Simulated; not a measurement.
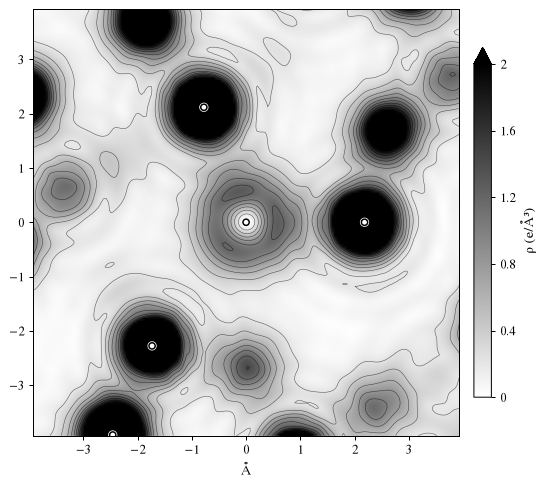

A point defect in Ga2O3, in a 40-site supercell (relaxed): valence pseudo-density, on a plane through the defect site (centre) and two of its neighbours; periodic copies of the defect may show near the edges. Circles mark nuclei.

Host space group C2/m; k mesh 2×2×1, Gaussian smearing of 0.05 eV; spin-polarised. Periodic copies of the defect are only 6.1 Å apart, so its states may overlap. The defect started at one place with small seeded moments; other sites and spin states weren't tried.

These are results of an electronic-structure code, DFT PBE, scalar-relativistic, plane waves, PAW, not measurements.

### Which defect is it: interstitial H, an oxygen vacancy or S on an oxygen site?

S on an oxygen site: the site holds an atom whose density differs from that of its host twins. Counted by group, the number of valence electrons is unchanged (the map also holds the semicore shells that the PAW files keep).

Run times: 89 s (neutral defect) and 2.9 s (perfect supercell), on 4 threads of Intel(R) Xeon(R) 6975P-C (Granite Rapids), on a shared host.
